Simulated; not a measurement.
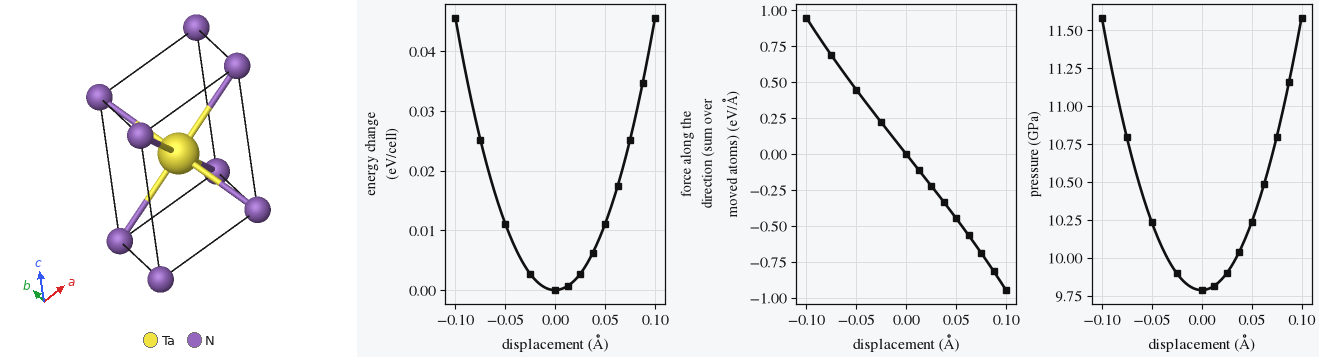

Plotted: energy change, force along the direction (sum over moved atoms) and pressure against displacement for TaN, space group Fm-3m (No. 225). The cell is drawn beside the plot.

Structure:
```yaml
crystal:
  lattice:
    - [0.00000, 2.17900, 2.17900]
    - [2.17900, 0.00000, 2.17900]
    - [2.17900, 2.17900, 0.00000]
  atoms:
    - { symbol: Ta, position: [0.50000, 0.50000, 0.50000] }
    - { symbol: N, position: [0.00000, 0.00000, 0.00000] }
```

Computed with an electronic-structure code: all atoms of one element of a crystal moved along a line, all else fixed, by plane-wave density functional theory with PAW datasets, free energies less that of the undisturbed cell, pressure positive in compression; scalar-relativistic. Level: r2SCAN, no spin polarisation.

wave cutoff 500 eV; k mesh 18×18×18; occupations Gaussian; smearing width 0.15 eV; k shift (0, 0, 0) (mesh steps); start as given; moved element Ta; direction (0, 0, 1) (Cartesian unit vector).

The points at displacement −0.075, −0.025, 0.05 and 0.1 follow from computed ones by symmetry.

Does the undistorted structure sit at the bottom of the curve?

Yes: the energy rises on both sides of the starting structure, which is therefore a minimum along this path.

Read off the course of the force along the direction (sum over moved atoms).

It falls from 0.95 eV/Å at displacement −0.1000 Å to −0.95 eV/Å at 0.1000 Å, and changes sign near 0.000 Å.

Caveats: reference crystal is not relaxed.

Cost: 9 of the runs behind this (r2SCAN single point; inputs of 2 atoms) needed 13 to 39 s of wall time each (median 30 s), on one thread of Intel Xeon at 2.7 GHz. Launch command: `dft run input.yaml --threads 1 --pin off --max-ram 2560MiB --backend cpu --events-out ev --progress --plain --runs-dir out`. The hosts were shared, so the times are rough. The program was a development build.
